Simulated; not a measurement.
**Run report: AlGaN2, geometry relaxation**

System: AlGaN2 (P3m1, 4 atoms in the cell).
Method: DFT r2SCAN, scalar-relativistic, plane waves, PAW, no spin polarisation.

The structure derives from a Materials Project entry. It belongs to a series of runs on one base structure; here: volume × 1.06, shape and atoms relaxed. Figures and captions count atoms from 1; the log counts them from 0 in places.

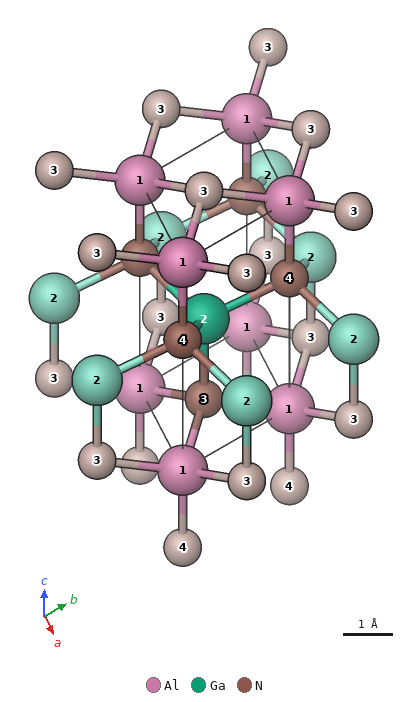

Figure 1. The starting structure (ball-and-stick view of the cell of the calculation, seen at an oblique angle; neighbours outside the cell are drawn fainter; atoms are numbered from 1 in the order of the input).

### Results in brief

```json
{"quantity": "outcome", "value": "converged"}
{"quantity": "space group (tolerance 0.01 Å)", "value": "P3m1 (156)"}
{"quantity": "electrons treated", "value": "26"}
{"quantity": "free energy", "value": "−5104.7505 eV"}
{"quantity": "Fermi energy", "value": "9.040 eV"}
{"quantity": "gap on the k-point mesh", "value": "2.95 eV"}
{"quantity": "pressure", "value": "−10.57 GPa"}
{"quantity": "final volume", "value": "46.20 Å³"}
{"quantity": "largest force (length of the vector) at the end", "value": "0.009 eV/Å"}
{"quantity": "final cell", "value": "a = 3.204 Å, b = 3.204 Å, c = 5.197 Å, α = 90.00°, β = 90.00°, γ = 120.00°"}
{"quantity": "hardware", "value": "1 thread of Intel Xeon (Granite Rapids), 192 GiB of memory available, shared host"}
{"quantity": "wall time", "value": "24 s"}
{"quantity": "peak memory", "value": "0.58 GiB"}
```

The cell is under a tension of 10.6 GPa at this level, so it is not at its volume of zero pressure.

### Input file
```yaml
crystal:
  lattice:
    - [3.2044096064, 0.0, 0.0]
    - [-1.6022048032, 2.7751001233, 0.0]
    - [0.0, 0.0, 5.194899371]
  atoms:
    - { symbol: Al, position: [0.0, 0.0, 0.999151629] }
    - { symbol: Ga, position: [0.6666666667, 0.3333333333, 0.4973720305] }
    - { symbol: "N", position: [0.6666666667, 0.3333333333, 0.1123060132] }
    - { symbol: "N", position: [0.0, 0.0, 0.6275703373] }
basis:
  ecutwfc: 500
kpoints:
  mp_grid: { grid: [12, 12, 6] }
hamiltonian:
  xc: r2scan
scf:
  occupations: { method: gaussian, width: 0.02 }
output:
  forces: true
  stress: true
  eigenvalues: true
  write_density: true
  write_potential: true
  elf: true
  volumetric_format: npy
relax:
  adjacent_minimum: "off"
  f_tol: 0.01
  max_steps: 30
  cell: { stress_tol: 0.1, fix: [volume] }
```

Launch command:
```bash
dft run input.yaml --threads 1 --pin off --max-ram 2560MiB --backend cpu --events-out ev --progress --plain --runs-dir out
```

### Log
```
Engine: dft, x86_64-unknown-linux-gnu
Pseudopotentials: kind: paw
Pseudopotential: Al, paw, valence charge 3, recommended cutoff 500 eV (meta_gga), Al.paw
Pseudopotential: Ga, paw, valence charge 13, recommended cutoff 500 eV (meta_gga), Ga.paw
Pseudopotential: N, paw, valence charge 5, recommended cutoff 500 eV (meta_gga), N.paw
Functional definition: r2SCAN
  parameter k0 = 0.174
  parameter k1 = 0.065
  parameter a1 = 4.9479
  exchange = r2scan_x(k0 = k0, k1 = k1, a1 = a1)
  correlation = r2scan_c
Crystal: 4 atoms, lattice volume = 46.196 Å³
Basis set: ecut = 500 eV, 1165 PW (Γ), exchange–correlation on 96×96×160 points (64 copies of the dense FFT grid, shifted against one another)
Bands: 17, of which v1, the nominal top of the filled ones, is band 13 counted from 1 (12 counted from 0)
Symmetry: 6 space group operations
Space group: P3m1 (ITA 156), of the structure as read, at distance tolerance 3.6e-5 Å
k-points: 100 of 864 (time reversal used)
Non-local potential: Al, projectors of the file, l = 0: 2, l = 1: 2, l = 2: 1
Non-local potential: Ga, projectors of the file, l = 0: 2, l = 1: 2, l = 2: 3, l = 3: 1
Non-local potential: N, projectors of the file, l = 0: 2, l = 1: 2, l = 2: 1
PAW form: soft (Blöchl's): semilocal exchange-correlation on the pseudo side does not see the compensation charge
PAW frozen core: Al, regenerated for the run's functional (the file was generated under x = pbe(κ = 0.804, μ = 0.2195149727645171), c = pbe(β = 0.06672455060314922))
PAW frozen core: Ga, regenerated for the run's functional (the file was generated under x = pbe(κ = 0.804, μ = 0.2195149727645171), c = pbe(β = 0.06672455060314922))
PAW frozen core: N, regenerated for the run's functional (the file was generated under x = pbe(κ = 0.804, μ = 0.2195149727645171), c = pbe(β = 0.06672455060314922))
PAW one-centre angular grid: Al, 302 points (default); XC on 160 Gauss nodes
PAW one-centre angular grid: Ga, 590 points (default); XC on 160 Gauss nodes
PAW one-centre angular grid: N, 302 points (default); XC on 160 Gauss nodes
Initial density: superposition of atomic densities (neutral atoms: chi_scale 0, normalization atom), corrected by the library's trained network
Initial wavefunctions: pseudopotential atomic-orbital guess
Functional: x = r2scan, c = r2scan; τ floored in thin density (d = 2e-4 eV/Å³)
SCF iter   1: F=—  HF=-5104.662622 eV  |F-HF|=—  |Δ(HF+E_count)|=         —  Δρ=9.67e-3  dr2=2.55e-2  dr2_τ=2.09e-1  ethr=1.77e-3  ⟨swp⟩=6.0  Hψ=8839  notcnv=0
preconditioner: auto → none  [insulator: Δε(μ)=2.923 eV  Ē_g=16.325 eV  σ=0.020 eV  W_gap=1.00  n_scr=10 (ndim 8)  ℏωp=27.9 eV  f_vac=0.000  D(μ)=0.00/eV (n_scr^D=0)  ε∞_Penn≈3.9]
SCF iter   2: F=—  HF=-5104.750922 eV  |F-HF|=—  |Δ(HF+E_count)|=   8.83e-2  Δρ=4.39e-3  dr2=5.48e-3  dr2_τ=2.11e-4  ethr=9.81e-5  ⟨swp⟩=3.0  Hψ=4593  notcnv=0
SCF iter   3: F=—  HF=-5104.750596 eV  |F-HF|=—  |Δ(HF+E_count)|=   3.26e-4  Δρ=2.71e-3  dr2=1.38e-3  dr2_τ=1.01e-4  ethr=2.11e-5  ⟨swp⟩=2.0  Hψ=3242  notcnv=0
SCF iter   4: F=—  HF=-5104.750557 eV  |F-HF|=—  |Δ(HF+E_count)|=   3.93e-5  Δρ=7.05e-4  dr2=2.53e-4  dr2_τ=5.80e-5  ethr=5.29e-6  ⟨swp⟩=2.2  Hψ=2858  notcnv=0
SCF iter   5: F=—  HF=-5104.750509 eV  |F-HF|=—  |Δ(HF+E_count)|=   4.73e-5  Δρ=1.92e-4  dr2=1.75e-5  dr2_τ=2.14e-6  ethr=9.72e-7  ⟨swp⟩=2.0  Hψ=2700  notcnv=0
SCF iter   6: F=—  HF=-5104.750506 eV  |F-HF|=—  |Δ(HF+E_count)|=   3.78e-6  Δρ=5.94e-5  dr2=1.17e-6  dr2_τ=1.67e-7  ethr=6.74e-8  ⟨swp⟩=2.0  Hψ=2219  notcnv=0
SCF iter   7: F=—  HF=-5104.750506 eV  |F-HF|=—  |Δ(HF+E_count)|=   2.23e-8  Δρ=2.71e-5  dr2=2.45e-7  dr2_τ=1.18e-8  ethr=4.49e-9  ⟨swp⟩=2.0  Hψ=2305  notcnv=0
SCF iter   8: F=-5104.750506 eV  HF=-5104.750506 eV  |F-HF|=2.48e-10  |Δ(HF+E_count)|=   1.57e-8  Δρ=3.93e-6  dr2=3.65e-9  dr2_τ=4.68e-10  ethr=3.85e-10  ⟨swp⟩=7.9  Hψ=9674  notcnv=0
SCF 1 converged in 8 iterations: F = -5104.750506 eV  dr2 = 3.65e-9
  greatest PAW one-centre occupation: 0.995 electrons in one spin orbital (limit 2), on the Ga atom at site 1 (counted from 0), in its partial waves of l = 2
relax step   1: F+E_penalty+E_count = -5104.75050568 eV  Δ(F+E_penalty+E_count) = +0.000e0 eV  max|allowed force component| = 2.671e-2 eV/Å  Δτ_max = 0.0000 Å  P = -10.572 GPa  Ω = 46.196 Å³  fix = [volume]  reactions: volume -10.572 GPa  (8 SCF iters, dr2 threshold 1.00e-7 eV, accepted)
Initial density: handed on by an earlier stage of this run
Initial wavefunctions: those handed on with the density
iter 1 solved again at ethr=1.61e-8 eV; its pass at ethr=3.10e-3 eV (dr2=4.19e-6 eV) is discarded
SCF iter   1: F=—  HF=-5104.750528 eV  |F-HF|=—  |Δ(HF+E_count)|=         —  Δρ=1.19e-4  dr2=4.47e-6  dr2_τ=4.85e-6  ethr=1.61e-8  ⟨swp⟩=2.1  Hψ=9514  notcnv=0
preconditioner: auto → none  [insulator: Δε(μ)=2.953 eV  Ē_g=16.198 eV  σ=0.020 eV  W_gap=1.00  n_scr=10 (ndim 8)  ℏωp=27.9 eV  f_vac=0.000  D(μ)=0.00/eV (n_scr^D=0)  ε∞_Penn≈4.0]
SCF iter   2: F=—  HF=-5104.750530 eV  |F-HF|=—  |Δ(HF+E_count)|=   1.83e-6  Δρ=5.55e-5  dr2=7.91e-7  dr2_τ=2.12e-8  ethr=1.61e-8  ⟨swp⟩=2.0  Hψ=2881  notcnv=0
SCF iter   3: F=—  HF=-5104.750530 eV  |F-HF|=—  |Δ(HF+E_count)|=   1.03e-7  Δρ=2.02e-5  dr2=2.73e-7  dr2_τ=1.88e-8  ethr=3.04e-9  ⟨swp⟩=2.1  Hψ=2912  notcnv=0
SCF iter   4: F=-5104.750530 eV  HF=-5104.750530 eV  |F-HF|=6.91e-9  |Δ(HF+E_count)|=   6.76e-8  Δρ=7.29e-6  dr2=9.54e-9  dr2_τ=1.12e-9  ethr=1.71e-10  ⟨swp⟩=5.9  Hψ=10384  notcnv=0
SCF 2 converged in 4 iterations: F = -5104.750530 eV  dr2 = 9.54e-9
relax step   2: F+E_penalty+E_count = -5104.75053013 eV  Δ(F+E_penalty+E_count) = -2.445e-5 eV  max|allowed force component| = 8.839e-3 eV/Å  Δτ_max = 0.0009 Å  P = -10.567 GPa  Ω = 46.196 Å³  energy of the carried Pulay correction = +2.473e-17 eV  fix = [volume]  reactions: volume -10.567 GPa  (4 SCF iters, dr2 threshold 4.46e-8 eV, accepted)
Initial wavefunctions: pseudopotential atomic-orbital guess (no wavefunctions were taken with the density)
iter 1 solved again at ethr=2.67e-8 eV; its pass at ethr=3.10e-3 eV (dr2=6.94e-6 eV) is discarded
SCF iter   1: F=—  HF=-5104.750528 eV  |F-HF|=—  |Δ(HF+E_count)|=         —  Δρ=7.14e-6  dr2=9.49e-9  dr2_τ=1.18e-9  ethr=2.67e-8  ⟨swp⟩=3.0  Hψ=13888  notcnv=0
SCF iter   2: F=—  HF=-5104.750528 eV  |F-HF|=—  |Δ(HF+E_count)|=   3.87e-7  Δρ=3.78e-6  dr2=2.48e-9  dr2_τ=3.01e-10  ethr=3.65e-11  ⟨swp⟩=2.5  Hψ=2809  notcnv=0
SCF iter   3: F=—  HF=-5104.750528 eV  |F-HF|=—  |Δ(HF+E_count)|=   2.26e-9  Δρ=2.00e-6  dr2=1.45e-9  dr2_τ=1.53e-10  ethr=9.52e-12  ⟨swp⟩=2.1  Hψ=2391  notcnv=0
SCF iter   4: F=-5104.750528 eV  HF=-5104.750528 eV  |F-HF|=3.37e-11  |Δ(HF+E_count)|=  2.80e-10  Δρ=3.15e-7  dr2=3.92e-11  dr2_τ=6.10e-12  ethr=1.00e-12  ⟨swp⟩=4.3  Hψ=8307  notcnv=0
SCF 3 converged in 4 iterations: F = -5104.750528 eV  dr2 = 3.92e-11
relax step   3: F+E_penalty+E_count = -5104.75052829 eV  Δ(F+E_penalty+E_count) = +1.831e-6 eV  max|allowed force component| = 8.975e-3 eV/Å  Δτ_max = 0.0000 Å  P = -10.567 GPa  Ω = 46.196 Å³  fix = [volume]  reactions: volume -10.567 GPa  stress off target by 1.29e-2 GPa on what of the cell is left free  SCF on the basis re-selected at this cell (its energy is not comparable with the rows above)  (4 SCF iters)
```

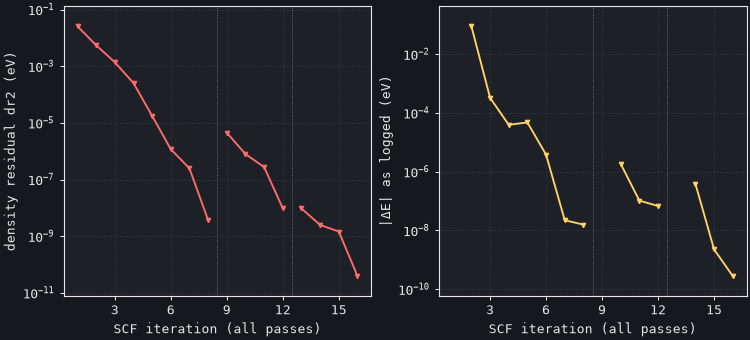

Figure 2. Convergence of the self-consistent field: density residual dr2 and size of the energy change against the SCF iteration. The dotted lines part the SCF passes of the relaxation: geometry steps, rejected trials and re-solves on a re-selected basis. The passes take 8, 4 and 4 iterations.

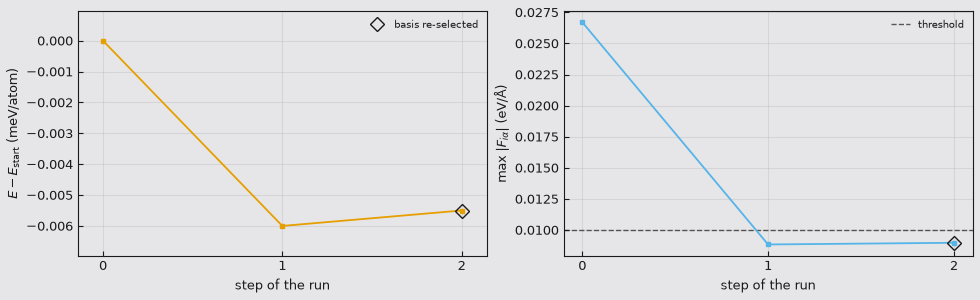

Figure 3. Progress of the relaxation, step by step (the first geometry is step 0 here and step 1 in the log). After 1 geometry step the energy has fallen by next to nothing (0.0 meV per atom). Largest force component: 0.027 eV/Å at the start, 0.009 eV/Å at the end. The pressure goes from −10.57 to −10.57 GPa. No atom moves by more than 0.005 Å relative to the cell. The space group stays P3m1 (No. 156). A last SCF at the same geometry on a re-selected plane-wave basis shifts the energy by +0.0 meV per atom. (Atoms are counted from 1 in the order of the input.)

```
basis re-selected at this cell: Δ(F+E_penalty+E_count) = +1.831e-6 eV, ΔP = -0.000 GPa vs the last step (what re-selecting the basis moved, of the pressure what is left beyond the Pulay correction that the steps carried, after the strain that the cell walked since its last selection, with what the two solves' SCF thresholds leave and, on support functions, any second-order correction that the steps lacked; it is no measure of the basis error at this ecutwfc). This SCF's stress stands 1.29e-2 GPa from its target on what of the cell is left free (relax.cell.stress_tol is 1.00e-1 GPa) and its largest allowed force component is 8.97e-3 eV/Å (relax.f_tol is 1.00e-2 eV/Å): within both
SCF converged after 4 iterations
Free energy (F): -5104.750528 eV
Harris-Foulkes:  -5104.750528 eV  (|F-HF|=3.37e-11)
Internal energy: -5104.750528 eV  (E = F + TS)
E sigma→0 (E₀):  -5104.750528 eV
Fermi energy:    9.039606 eV
--- Per-component energies (eV) ---
  E_band       = -28.345085
  E_kinetic    = 402.683990
  E_local      = -2607.097072  (includes V_loc(G=0)·N_el)
  E_nonlocal   = 530.007204
  E_hartree    = 1184.146477
  E_xc         = -218.950323
  E_vxc        = -260.552300  (∫ρ·V_xc dr)
  E_paw        = -2739.513479  (= ΣΔE_a)
  E_vpaw       = -475.871296  (= ΣTr[D̂ρ^β])
  E_aug_tail   = -0.000003  (compensation charges beyond the density's cutoff)
  E_vtau       = 14.191358  (kinetic-family band-sum trace: ∫τ·v_τ [+ j·A + Jᵃ·Aᵃ] dr)
  E_ewald      = -1655.255015
  E_core_change = -0.772307  (= ΣΔE_core)
  E_smearing   = -0.000000  (= −TS)
  E_closure    = -0.000000  (closes the sum)
  Σ components = -5104.750528   (vs F -5104.750528, Δ=0.00e0)
--- Forces (eV/Å), atoms counted from 1 ---
  atom   1  Al     0.00000000     0.00000000     0.00001842
  atom   2  Ga     0.00000000    -0.00000000     0.00896337
  atom   3  N     -0.00000000    -0.00000000    -0.00809550
  atom   4  N      0.00000000     0.00000000    -0.00093244
  max |Σ_I F_I| component: 4.61e-5 eV/Å
--- Stress (GPa, compression-positive) ---
      -10.573593       0.000000       0.000000
        0.000000     -10.573593      -0.000000
        0.000000      -0.000000     -10.554174
  P = ⅓ Tr σ = -10.5671 GPa (-105.671 kbar)
--- Band table (eV; the first three rows and the last of 100) ---
  k-point 0: bands = ["-8.4802", "-7.3022", "-6.0055", "-6.0055", "-5.7584", "-5.7584", "-5.0964", "1.1877", "6.4955", "6.4955", "7.4528", "7.5631", "7.5631", "10.5160", "13.3859", "17.7142", "18.5104"]
  k-point 1: bands = ["-8.4018", "-7.3426", "-6.0056", "-6.0056", "-5.7586", "-5.7586", "-5.2476", "1.5652", "6.5356", "6.5356", "6.7920", "7.5193", "7.5193", "11.0824", "13.4428", "17.5284", "18.4878"]
  k-point 2: bands = ["-8.1997", "-7.4680", "-6.0057", "-6.0057", "-5.7592", "-5.7592", "-5.5292", "2.5209", "5.5075", "6.6290", "6.6290", "7.4182", "7.4182", "12.0554", "13.5141", "17.1470", "18.1318"]
  k-point 99: bands = ["-7.4772", "-6.6400", "-5.9126", "-5.8187", "-5.7765", "-5.2806", "-4.2901", "1.6569", "2.7250", "3.5822", "3.7771", "6.2813", "6.5084", "14.3951", "15.0185", "15.2573", "15.6423"]
--- Relaxed structure (2 steps of the walk, 2 accepted, 1 SCFs on fresh bases) ---
  F+E_penalty+E_count = -5104.75052829 eV   max|allowed force component| = 8.975e-3 eV/Å   (the final SCF, on the basis selected at the relaxed cell)
  cell:  # Å, volume = 46.1959 Å³
    - [3.203851018411808, -4.135102619512605e-20, 6.87987522139332e-34]
    - [-1.601925509205904, 2.774616371885271, -1.5356231043884069e-33]
    - [1.1153461588874443e-33, -2.2306923177748886e-33, 5.196710979227425]
  atoms:
    - { symbol: Al, position: [-2.7755575615628914e-17, -4.6266917920695693e-35, 0.9989870540305407] }
    - { symbol: Ga, position: [0.6666666666666665, 0.33333333333333326, 0.4974643046210885] }
    - { symbol: N, position: [0.6666666666666665, 0.33333333333333326, 0.11238289128077457] }
    - { symbol: N, position: [-2.7755575615628914e-17, -7.86537604651826e-34, 0.6275657600675959] }
```

### Trajectory as extended XYZ (Å, eV, eV/Å), 3 frames, from step=1 to step=3
```
4
Lattice="3.2044 0.0000 0.0000 -1.6022 2.7751 0.0000 0.0000 0.0000 5.1949" Properties=species:S:1:pos:R:3:forces:R:3 step=1 energy=-5104.75051 pressure_GPa=-10.57
Al    0.0000    0.0000    5.1905    0.0000   0.0000  -0.0189
Ga    1.6022    0.9250    2.5838    0.0000   0.0000   0.0267
N     1.6022    0.9250    0.5834    0.0000   0.0000  -0.0018
N     0.0000    0.0000    3.2602    0.0000   0.0000  -0.0061
4
Lattice="3.2039 0.0000 0.0000 -1.6019 2.7746 0.0000 0.0000 0.0000 5.1967" Properties=species:S:1:pos:R:3:forces:R:3 step=2 energy=-5104.75053 pressure_GPa=-10.57
Al    0.0000    0.0000    5.1914    0.0000   0.0000   0.0001
Ga    1.6019    0.9249    2.5852    0.0000   0.0000   0.0088
N     1.6019    0.9249    0.5840    0.0000   0.0000  -0.0081
N     0.0000    0.0000    3.2613    0.0000   0.0000  -0.0010
4
Lattice="3.2039 0.0000 0.0000 -1.6019 2.7746 0.0000 0.0000 0.0000 5.1967" Properties=species:S:1:pos:R:3:forces:R:3 step=3 energy=-5104.75053 pressure_GPa=-10.57
Al    0.0000    0.0000    5.1914    0.0000   0.0000   0.0000
Ga    1.6019    0.9249    2.5852    0.0000   0.0000   0.0090
N     1.6019    0.9249    0.5840    0.0000   0.0000  -0.0081
N     0.0000    0.0000    3.2613    0.0000   0.0000  -0.0009
```

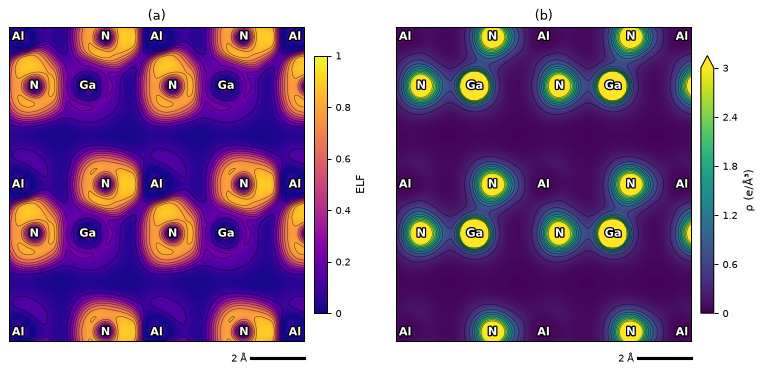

Figure 4. (a) electron localisation function; (b) valence electron density on the (110) plane of the conventional cell. Al–N (1.93 Å): ρ is about 0.66 e/Å³ halfway; the ELF is about 0.90 at the midpoint. Ga–N (1.97 Å): ρ at the midpoint is about 0.71 e/Å³; the ELF is about 0.50 at the midpoint. Away from the nuclei the density in this plane falls to 0.03 e/Å³ at its lowest. The plotted fields are those of the smooth pseudo-waves, so they aren't physical inside the PAW spheres.
